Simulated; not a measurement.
Run report: Mo₂C, geometry relaxation (part 1 of 3)

Mo₂C (slab, 18 atoms in the cell), computed with DFT PBE, scalar-relativistic, plane waves, PAW, no spin polarisation.

The structure derives from a Materials Project entry. Figures and captions count atoms from 1; the log counts them from 0 in places.

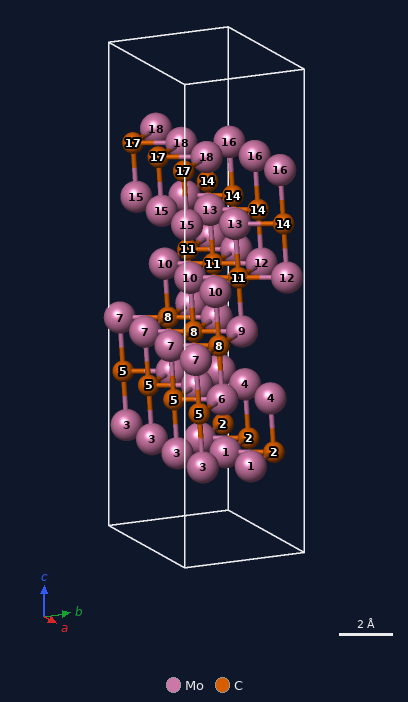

Fig. 1: The structure as given in the input (ball-and-stick view of the 3 × 1 repeat of the cell, with the vacuum cut short, seen slightly off an axis; atoms are numbered from 1 in the order of the input). Near neighbours in the crystal (not all of them lie inside the picture): Mo has 2 C at 2.12 Å; C has 5 Mo at 2.12 Å; Mo has 3 C at 2.12 Å; C has 6 Mo at 2.12 Å.

The input
```yaml
crystal:
  lattice:
    - [3.0593076753, 0.0, 0.0]
    - [-1.5296538377, 5.3597529488, 0.0]
    - [0.0, 0.0, 26.8991366347]
  atoms:
    - { symbol: Mo, position: [0.7980650806, 0.5961301611, 0.2788193577] }
    - { symbol: C, position: [0.4332649006, 0.8665298011, 0.2859501739] }
    - { symbol: Mo, position: [0.0684647206, 0.1369294412, 0.2930809901] }
    - { symbol: Mo, position: [0.4202416809, 0.8404833619, 0.3644392882] }
    - { symbol: C, position: [0.055441501, 0.1108830019, 0.3715701044] }
    - { symbol: Mo, position: [0.690641321, 0.381282642, 0.3787009206] }
    - { symbol: Mo, position: [0.0424182813, 0.0848365626, 0.4500592186] }
    - { symbol: C, position: [0.6776181013, 0.3552362027, 0.4571900348] }
    - { symbol: Mo, position: [0.3128179214, 0.6256358427, 0.464320851] }
    - { symbol: Mo, position: [0.6645948817, 0.3291897634, 0.535679149] }
    - { symbol: C, position: [0.2997947017, 0.5995894034, 0.5428099652] }
    - { symbol: Mo, position: [0.9349945217, 0.8699890435, 0.5499407814] }
    - { symbol: Mo, position: [0.2867714821, 0.5735429642, 0.6212990794] }
    - { symbol: C, position: [0.9219713021, 0.8439426042, 0.6284298956] }
    - { symbol: Mo, position: [0.5571711221, 0.1143422442, 0.6355607118] }
    - { symbol: Mo, position: [0.9089480825, 0.8178961649, 0.7069190099] }
    - { symbol: C, position: [0.5441479025, 0.088295805, 0.7140498261] }
    - { symbol: Mo, position: [0.1793477225, 0.358695445, 0.7211806423] }
basis:
  ecutwfc: 420
kpoints:
  mp_grid: { grid: [12, 7, 1] }
hamiltonian:
  xc: pbe
scf:
  occupations: { method: gaussian, width: 0.1 }
output:
  forces: true
  eigenvalues: true
  write_density: true
  write_potential: true
  elf: true
  volumetric_format: npy
relax:
  adjacent_minimum: "off"
  f_tol: 0.02
  max_steps: 60
efield:
  axis: 3
  dipole_correction: true
```

Hardware: 2 threads of AMD EPYC (Zen 5), 192 GiB of memory available, shared host.

Launched with:
```bash
dft run input.yaml --threads 2 --pin off --max-ram 5120MiB --backend cpu --events-out ev --progress --plain --runs-dir out
```

The program's output
```
Warning: crystal.symmetry: narrowed to the stabiliser of the k-point mesh — unitary ops 2 → 1; excluded 1 operation that carries a point of the 12×7×1 mesh (shift [0, 0, 0]) off the mesh (the run samples exactly the mesh kpoints.mp_grid names, as under crystal.symmetry.detect: false, and its converged state has the mesh's symmetry, not the crystal's; ε∞, the Born charges and the force constants of a linear response (`dielectric:` by the response, `phonons.method: dfpt`) are averaged over those of the crystal's operations that the state keeps within a tolerance, where `mesh_tensors`, `unaveraged_element` or `gamma_mean_max_change_ev_ang2` stands beside them; a row that `dielectric.field_direction` solves alone is averaged likewise, with nothing beside; a Γ-centred mesh of equal divisions is mapped onto itself by every operation and keeps the whole group, as does a half-shifted one under kpoints.further_shifts: images)
Engine: dft, x86_64-unknown-linux-gnu
Pseudopotentials: kind: paw
Pseudopotential: Mo, paw, valence charge 14, recommended cutoff 420 eV (normal), Mo.paw
Pseudopotential: C, paw, valence charge 4, recommended cutoff 420 eV (normal), C.paw
Functional definition: PBE
  parameter kappa = 0.804
  parameter beta = 0.06672455060314922
  exchange = pbe_x(kappa = kappa, mu = beta*pi^2/3)
  correlation = pbe_c(beta = beta)
Crystal: 18 atoms, lattice volume = 441.069 Å³
Basis set: ecut = 420 eV, 8621 PW (Γ), exchange–correlation on 48×80×360 points (8 copies of the dense FFT grid, shifted against one another)
Bands: 116, of which v1, the nominal top of the filled ones, is band 96 counted from 1 (95 counted from 0)
Symmetry: 1 space group operations
k-points: 43 of 84 (time reversal used)
Non-local potential: Mo, projectors of the file, l = 0: 3, l = 1: 2, l = 2: 2, l = 3: 1
Non-local potential: C, projectors of the file, l = 0: 2, l = 1: 2, l = 2: 1
PAW form: soft (Blöchl's): semilocal exchange-correlation on the pseudo side does not see the compensation charge
PAW one-centre angular grid: Mo, 590 points (default); XC on 64 Gauss nodes
PAW one-centre angular grid: C, 110 points (default); XC on 64 Gauss nodes
Initial density: superposition of atomic densities (neutral atoms: chi_scale 0, normalization atom), corrected by the library's trained network
Initial wavefunctions: pseudopotential atomic-orbital guess
Functional: x = pbe(κ = 0.804, μ = 0.2195149727645171), c = pbe(β = 0.06672455060314922)
SCF iter   1: F=—  HF=-60974.510244 eV  |F-HF|=—  |Δ(HF+E_count)|=         —  Δρ=9.49e-3  dr2=7.42e0  ethr=1.77e-3  p=0.000 e·Å  D=2.59e-12 V/Å  ΔV_dip=-0.00 eV  dr2_dipole=4.84e-7  V_vac-E_F(+/−)=4.46/4.46 eV  ⟨swp⟩=8.3  Hψ=23678  notcnv=0
efield: sawtooth ramp at fractional position 0.9500 (placed from the atoms, in the widest stretch of the axis that holds none; the zero of the levels goes with the place), width 0.1000; the density the first Hamiltonian is built on has a dipole p = 0.000 e·Å; the dipole correction subtracts the counter field D = 2.59e-12 V/Å, which shifts the + side's vacuum level by -0.00 eV against the − side's; the planar-averaged density in the ramp window peaks in size at 1.5e-4 e/Å³
preconditioner: auto → LDOS  [metal: Δε(μ)=0.002 eV  Ē_g=5.697 eV  σ=0.100 eV  W_gap=0.01  n_scr=96 (ndim 8)  ℏωp=17.3 eV  f_vac=0.435  D(μ)=11.04/eV (n_scr^D=48)  β→1.0]
SCF iter   2: F=—  HF=-60974.371826 eV  |F-HF|=—  |Δ(HF+E_count)|=   1.38e-1  Δρ=3.21e-3  dr2=1.23e-1  ethr=1.77e-3  p=-0.000 e·Å  D=-5.19e-6 V/Å  ΔV_dip=0.00 eV  dr2_dipole=9.09e-8  V_vac-E_F(+/−)=4.54/4.54 eV  ⟨swp⟩=1.0  Hψ=5764  notcnv=0  defer=27
SCF iter   3: F=—  HF=-60974.366675 eV  |F-HF|=—  |Δ(HF+E_count)|=   5.15e-3  Δρ=1.96e-3  dr2=3.72e-2  ethr=6.41e-5  p=0.000 e·Å  D=1.10e-5 V/Å  ΔV_dip=-0.00 eV  dr2_dipole=3.46e-7  V_vac-E_F(+/−)=4.54/4.54 eV  ⟨swp⟩=2.7  Hψ=7707  notcnv=0  defer=293
SCF iter   4: F=—  HF=-60974.360273 eV  |F-HF|=—  |Δ(HF+E_count)|=   6.40e-3  Δρ=2.44e-4  dr2=6.02e-4  ethr=1.94e-5  p=-0.000 e·Å  D=-3.26e-6 V/Å  ΔV_dip=0.00 eV  dr2_dipole=2.53e-8  V_vac-E_F(+/−)=4.55/4.55 eV  ⟨swp⟩=2.6  Hψ=6839  notcnv=0  defer=293
SCF iter   5: F=—  HF=-60974.360113 eV  |F-HF|=—  |Δ(HF+E_count)|=   1.60e-4  Δρ=8.18e-5  dr2=4.14e-5  ethr=3.14e-7  p=0.000 e·Å  D=1.22e-6 V/Å  ΔV_dip=-0.00 eV  dr2_dipole=8.92e-9  V_vac-E_F(+/−)=4.55/4.55 eV  ⟨swp⟩=2.9  Hψ=8638  notcnv=0  defer=41
iter 6 did not close the SCF: its close was put off until two iterations running show no level that it waits for move by more than its bar (scf_convergence_deferred on its scf_iter line)
SCF iter   6: F=-60974.360116 eV  HF=-60974.360118 eV  |F-HF|=2.02e-6  |Δ(HF+E_count)|=   5.01e-6  Δρ=2.67e-5  dr2=7.18e-6  ethr=5.21e-9  p=0.000 e·Å  D=3.35e-7 V/Å  ΔV_dip=-0.00 eV  dr2_dipole=6.74e-12  V_vac-E_F(+/−)=4.55/4.55 eV  ⟨swp⟩=21.7  Hψ=58807  notcnv=0
iter 7 did not close the SCF: its close was put off until two iterations running show no level that it waits for move by more than its bar (scf_convergence_deferred on its scf_iter line)
SCF iter   7: F=-60974.360120 eV  HF=-60974.360120 eV  |F-HF|=9.88e-8  |Δ(HF+E_count)|=   1.56e-6  Δρ=9.25e-6  dr2=9.46e-7  ethr=3.74e-9  p=0.000 e·Å  D=3.30e-7 V/Å  ΔV_dip=-0.00 eV  dr2_dipole=2.59e-11  V_vac-E_F(+/−)=4.55/4.55 eV  ⟨swp⟩=11.9  Hψ=44398  notcnv=0
SCF iter   8: F=-60974.360120 eV  HF=-60974.360120 eV  |F-HF|=8.06e-8  |Δ(HF+E_count)|=   2.71e-7  Δρ=3.74e-6  dr2=1.08e-7  ethr=4.93e-10  p=0.000 e·Å  D=1.04e-7 V/Å  ΔV_dip=-0.00 eV  dr2_dipole=2.84e-11  V_vac-E_F(+/−)=4.56/4.56 eV  ⟨swp⟩=10.0  Hψ=40824  notcnv=0
SCF 1 converged in 8 iterations: F = -60974.360120 eV  dr2 = 1.08e-7
  greatest PAW one-centre occupation: 0.998 electrons in one spin orbital (limit 2), on the Mo atom at site 3 (counted from 0), in its partial waves of l = 0
relax step   1: F+E_penalty+E_count = -60974.36012008 eV  Δ(F+E_penalty+E_count) = +0.000e0 eV  max|allowed force component| = 2.083e0 eV/Å  Δτ_max = 0.0000 Å  (8 SCF iters, dr2 threshold 1.00e-5 eV, accepted)
Initial density: handed on by an earlier stage of this run
Initial wavefunctions: those handed on with the density
iter 1 solved again at ethr=3.65e-4 eV; its pass at ethr=3.10e-3 eV (dr2=7.01e-1 eV) is discarded
SCF iter   1: F=—  HF=-60975.265621 eV  |F-HF|=—  |Δ(HF+E_count)|=         —  Δρ=1.02e-2  dr2=7.20e-1  ethr=3.65e-4  p=0.000 e·Å  D=1.04e-7 V/Å  ΔV_dip=-0.00 eV  dr2_dipole=4.67e-10  V_vac-E_F(+/−)=4.60/4.60 eV  ⟨swp⟩=2.0  Hψ=17668  notcnv=0  defer=480
efield: sawtooth ramp at fractional position 0.9500 (handed on by an earlier solve), width 0.1000; the density the first Hamiltonian is built on has a dipole p = 0.000 e·Å; the dipole correction subtracts the counter field D = 1.04e-7 V/Å, which shifts the + side's vacuum level by -0.00 eV against the − side's; the planar-averaged density in the ramp window peaks in size at 4.7e-6 e/Å³
preconditioner: auto → LDOS  [metal: Δε(μ)=0.005 eV  Ē_g=5.791 eV  σ=0.100 eV  W_gap=0.03  n_scr=96 (ndim 8)  ℏωp=17.3 eV  f_vac=0.443  D(μ)=11.45/eV (n_scr^D=60)  β→1.0]
SCF iter   2: F=—  HF=-60975.219356 eV  |F-HF|=—  |Δ(HF+E_count)|=   4.63e-2  Δρ=3.78e-3  dr2=1.06e-1  ethr=3.65e-4  p=-0.000 e·Å  D=-8.21e-6 V/Å  ΔV_dip=0.00 eV  dr2_dipole=3.10e-7  V_vac-E_F(+/−)=4.57/4.57 eV  ⟨swp⟩=2.6  Hψ=6970  notcnv=0  defer=480
SCF iter   3: F=—  HF=-60975.204317 eV  |F-HF|=—  |Δ(HF+E_count)|=   1.50e-2  Δρ=1.69e-3  dr2=2.62e-2  ethr=5.53e-5  p=0.000 e·Å  D=1.24e-5 V/Å  ΔV_dip=-0.00 eV  dr2_dipole=2.73e-8  V_vac-E_F(+/−)=4.56/4.56 eV  ⟨swp⟩=3.0  Hψ=9672  notcnv=0  defer=480
SCF iter   4: F=—  HF=-60975.198846 eV  |F-HF|=—  |Δ(HF+E_count)|=   5.47e-3  Δρ=4.41e-4  dr2=1.44e-3  ethr=1.36e-5  p=-0.000 e·Å  D=-6.22e-7 V/Å  ΔV_dip=0.00 eV  dr2_dipole=1.33e-9  V_vac-E_F(+/−)=4.55/4.55 eV  ⟨swp⟩=3.1  Hψ=8958  notcnv=0  defer=488
SCF iter   5: F=—  HF=-60975.198697 eV  |F-HF|=—  |Δ(HF+E_count)|=   1.49e-4  Δρ=1.20e-4  dr2=1.24e-4  ethr=7.49e-7  p=0.000 e·Å  D=1.90e-6 V/Å  ΔV_dip=-0.00 eV  dr2_dipole=7.30e-15  V_vac-E_F(+/−)=4.55/4.55 eV  ⟨swp⟩=2.6  Hψ=8065  notcnv=0  defer=488
SCF iter   6: F=-60975.198736 eV  HF=-60975.198739 eV  |F-HF|=2.93e-6  |Δ(HF+E_count)|=   4.19e-5  Δρ=4.27e-5  dr2=1.57e-5  ethr=5.21e-8  p=0.000 e·Å  D=6.29e-8 V/Å  ΔV_dip=-0.00 eV  dr2_dipole=1.44e-11  V_vac-E_F(+/−)=4.55/4.55 eV  ⟨swp⟩=21.2  Hψ=57820  notcnv=0
SCF 2 converged in 6 iterations: F = -60975.198736 eV  dr2 = 1.57e-5
  greatest PAW one-centre occupation: 0.998 electrons in one spin orbital (limit 2), on the Mo atom at site 17 (counted from 0), in its partial waves of l = 0
relax step   2: F+E_penalty+E_count = -60975.19873585 eV  Δ(F+E_penalty+E_count) = -8.386e-1 eV  max|allowed force component| = 9.060e-1 eV/Å  Δτ_max = 0.1992 Å  (6 SCF iters, dr2 threshold 1.00e-4 eV, accepted)
SCF iter   1: F=—  HF=-60975.434808 eV  |F-HF|=—  |Δ(HF+E_count)|=         —  Δρ=7.86e-3  dr2=8.38e-1  ethr=1.71e-3  p=0.000 e·Å  D=6.29e-8 V/Å  ΔV_dip=-0.00 eV  dr2_dipole=3.08e-11  V_vac-E_F(+/−)=4.57/4.57 eV  ⟨swp⟩=4.0  Hψ=9597  notcnv=0  defer=465
efield: sawtooth ramp at fractional position 0.9500 (handed on by an earlier solve), width 0.1000; the density the first Hamiltonian is built on has a dipole p = 0.000 e·Å; the dipole correction subtracts the counter field D = 6.29e-8 V/Å, which shifts the + side's vacuum level by -0.00 eV against the − side's; the planar-averaged density in the ramp window peaks in size at 5.2e-6 e/Å³
preconditioner: auto → LDOS  [metal: Δε(μ)=0.009 eV  Ē_g=5.848 eV  σ=0.100 eV  W_gap=0.05  n_scr=96 (ndim 8)  ℏωp=17.3 eV  f_vac=0.447  D(μ)=9.60/eV (n_scr^D=42)  β→1.0]
SCF iter   2: F=—  HF=-60975.399083 eV  |F-HF|=—  |Δ(HF+E_count)|=   3.57e-2  Δρ=3.58e-3  dr2=1.21e-1  ethr=4.36e-4  p=-0.000 e·Å  D=-2.67e-5 V/Å  ΔV_dip=0.00 eV  dr2_dipole=3.35e-8  V_vac-E_F(+/−)=4.58/4.58 eV  ⟨swp⟩=2.2  Hψ=7368  notcnv=0  defer=464
SCF iter   3: F=—  HF=-60975.382075 eV  |F-HF|=—  |Δ(HF+E_count)|=   1.70e-2  Δρ=1.06e-3  dr2=8.70e-3  ethr=6.30e-5  p=0.000 e·Å  D=2.45e-5 V/Å  ΔV_dip=-0.00 eV  dr2_dipole=4.86e-8  V_vac-E_F(+/−)=4.56/4.56 eV  ⟨swp⟩=3.3  Hψ=10466  notcnv=0  defer=464
SCF iter   4: F=—  HF=-60975.380551 eV  |F-HF|=—  |Δ(HF+E_count)|=   1.52e-3  Δρ=2.49e-4  dr2=4.40e-4  ethr=4.53e-6  p=-0.000 e·Å  D=-7.96e-6 V/Å  ΔV_dip=0.00 eV  dr2_dipole=3.45e-8  V_vac-E_F(+/−)=4.58/4.58 eV  ⟨swp⟩=2.0  Hψ=7075  notcnv=0  defer=456
SCF iter   5: F=—  HF=-60975.380535 eV  |F-HF|=—  |Δ(HF+E_count)|=   1.61e-5  Δρ=8.92e-5  dr2=6.03e-5  ethr=2.29e-7  p=0.000 e·Å  D=3.69e-6 V/Å  ΔV_dip=-0.00 eV  dr2_dipole=4.53e-11  V_vac-E_F(+/−)=4.58/4.58 eV  ⟨swp⟩=3.0  Hψ=8483  notcnv=0  defer=456
SCF iter   6: F=-60975.380547 eV  HF=-60975.380548 eV  |F-HF|=5.45e-7  |Δ(HF+E_count)|=   1.34e-5  Δρ=3.43e-5  dr2=7.42e-6  ethr=2.67e-8  p=0.000 e·Å  D=1.04e-7 V/Å  ΔV_dip=-0.00 eV  dr2_dipole=3.69e-11  V_vac-E_F(+/−)=4.58/4.58 eV  ⟨swp⟩=22.8  Hψ=60042  notcnv=0
SCF 3 converged in 6 iterations: F = -60975.380547 eV  dr2 = 7.42e-6
  greatest PAW one-centre occupation: 0.998 electrons in one spin orbital (limit 2), on the Mo atom at site 0 (counted from 0), in its partial waves of l = 0
relax step   3: F+E_penalty+E_count = -60975.38054736 eV  Δ(F+E_penalty+E_count) = -1.818e-1 eV  max|allowed force component| = 1.943e-1 eV/Å  Δτ_max = 0.0901 Å  (6 SCF iters, dr2 threshold 5.13e-5 eV, accepted)
SCF iter   1: F=—  HF=-60975.425769 eV  |F-HF|=—  |Δ(HF+E_count)|=         —  Δρ=5.14e-3  dr2=1.96e-1  ethr=2.35e-3  p=0.000 e·Å  D=1.04e-7 V/Å  ΔV_dip=-0.00 eV  dr2_dipole=6.12e-10  V_vac-E_F(+/−)=4.57/4.57 eV  ⟨swp⟩=3.0  Hψ=8957  notcnv=0  defer=468
efield: sawtooth ramp at fractional position 0.9500 (handed on by an earlier solve), width 0.1000; the density the first Hamiltonian is built on has a dipole p = 0.000 e·Å; the dipole correction subtracts the counter field D = 1.04e-7 V/Å, which shifts the + side's vacuum level by -0.00 eV against the − side's; the planar-averaged density in the ramp window peaks in size at 4.0e-6 e/Å³
preconditioner: auto → LDOS  [metal: Δε(μ)=0.011 eV  Ē_g=5.806 eV  σ=0.100 eV  W_gap=0.06  n_scr=96 (ndim 8)  ℏωp=17.3 eV  f_vac=0.443  D(μ)=9.57/eV (n_scr^D=42)  β→1.0]
SCF iter   2: F=—  HF=-60975.411832 eV  |F-HF|=—  |Δ(HF+E_count)|=   1.39e-2  Δρ=2.98e-3  dr2=7.83e-2  ethr=1.02e-4  p=-0.000 e·Å  D=-1.38e-5 V/Å  ΔV_dip=0.00 eV  dr2_dipole=1.88e-9  V_vac-E_F(+/−)=4.62/4.62 eV  ⟨swp⟩=2.8  Hψ=9781  notcnv=0  defer=466
SCF iter   3: F=—  HF=-60975.395439 eV  |F-HF|=—  |Δ(HF+E_count)|=   1.64e-2  Δρ=6.80e-4  dr2=5.27e-3  ethr=4.08e-5  p=0.000 e·Å  D=5.44e-6 V/Å  ΔV_dip=-0.00 eV  dr2_dipole=2.84e-8  V_vac-E_F(+/−)=4.59/4.59 eV  ⟨swp⟩=2.6  Hψ=7876  notcnv=0  defer=466
SCF iter   4: F=—  HF=-60975.394675 eV  |F-HF|=—  |Δ(HF+E_count)|=   7.64e-4  Δρ=1.65e-4  dr2=2.14e-4  ethr=2.75e-6  p=0.000 e·Å  D=8.48e-7 V/Å  ΔV_dip=-0.00 eV  dr2_dipole=1.56e-8  V_vac-E_F(+/−)=4.59/4.59 eV  ⟨swp⟩=2.7  Hψ=7475  notcnv=0  defer=466
SCF iter   5: F=—  HF=-60975.394525 eV  |F-HF|=—  |Δ(HF+E_count)|=   1.50e-4  Δρ=4.80e-5  dr2=1.33e-5  ethr=1.12e-7  p=0.000 e·Å  D=1.32e-7 V/Å  ΔV_dip=-0.00 eV  dr2_dipole=5.05e-10  V_vac-E_F(+/−)=4.59/4.59 eV  ⟨swp⟩=2.5  Hψ=8783  notcnv=0  defer=464
SCF iter   6: F=—  HF=-60975.394532 eV  |F-HF|=—  |Δ(HF+E_count)|=   6.46e-6  Δρ=1.95e-5  dr2=2.56e-6  ethr=1.23e-9  p=0.000 e·Å  D=9.52e-7 V/Å  ΔV_dip=-0.00 eV  dr2_dipole=1.77e-9  V_vac-E_F(+/−)=4.59/4.59 eV  ⟨swp⟩=21.2  Hψ=52095  notcnv=0
SCF iter   7: F=-60975.394533 eV  HF=-60975.394533 eV  |F-HF|=9.28e-8  |Δ(HF+E_count)|=   1.29e-6  Δρ=7.20e-6  dr2=3.22e-7  ethr=1.23e-9  p=-0.000 e·Å  D=-2.88e-7 V/Å  ΔV_dip=0.00 eV  dr2_dipole=1.25e-10  V_vac-E_F(+/−)=4.59/4.59 eV  ⟨swp⟩=13.8  Hψ=43254  notcnv=0
SCF 4 converged in 7 iterations: F = -60975.394533 eV  dr2 = 3.22e-7
relax step   4: F+E_penalty+E_count = -60975.39453328 eV  Δ(F+E_penalty+E_count) = -1.399e-2 eV  max|allowed force component| = 1.564e-1 eV/Å  Δτ_max = 0.0622 Å  (7 SCF iters, dr2 threshold 2.36e-6 eV, accepted)
```

The PBE relaxation behind this (18 atoms in its input) took 7.9 min of wall time on 2 threads of AMD EPYC 9R45 (Zen 5). The machine was shared with other jobs. The program was a development build.
